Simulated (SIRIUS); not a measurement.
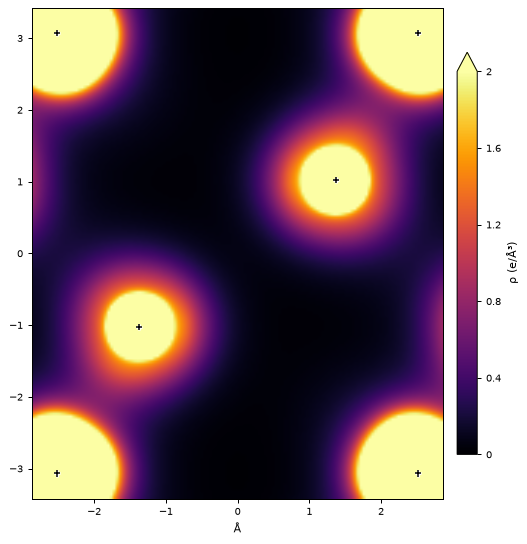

The total electron density on a plane through atoms (crosses mark nuclei in the plane).

Level of theory: Kohn-Sham DFT of a periodic cell, PBE, all-electron FP-LAPW in SIRIUS 7.12.0.

Candidates:
A. HfTe2, a = 3.99 Å, b = 3.99 Å, c = 7.03 Å, α = 90.00°, β = 90.00°, γ = 120.00°. Space group P1; a cell that goes back to a database of computed crystals (as listed there, or changed since), not necessarily the ambient phase; not relaxed (largest force 0.5 eV/Å).
B. TaN, a = 4.42 Å, b = 4.42 Å, c = 4.42 Å, α = 90.00°, β = 90.00°, γ = 90.00°. Space group Fm-3m; a cell that goes back to a database of computed crystals (as listed there, or changed since), not necessarily the ambient phase.
C. PtS2, a = 3.54 Å, b = 3.54 Å, c = 5.04 Å, α = 90.00°, β = 90.00°, γ = 120.00°. Space group P-3m1; not relaxed (largest force 1.2 eV/Å).

Which candidate gave the map?

Candidate C: PtS2 on the (110) plane of the conventional cell, which holds Pt and S. Pt–S (2.34 Å): ρ is about 0.72 e/Å³ halfway.

Wall times: PBE band structure (2 atoms), 2.1 min; PBE single point (2 runs, 3 atoms), 3.9 to 18 min each. They ran on one thread of Arm Neoverse V1 or Arm Neoverse V2. The times give a sense of scale, and aren't a controlled comparison. The hosts were shared with other jobs.
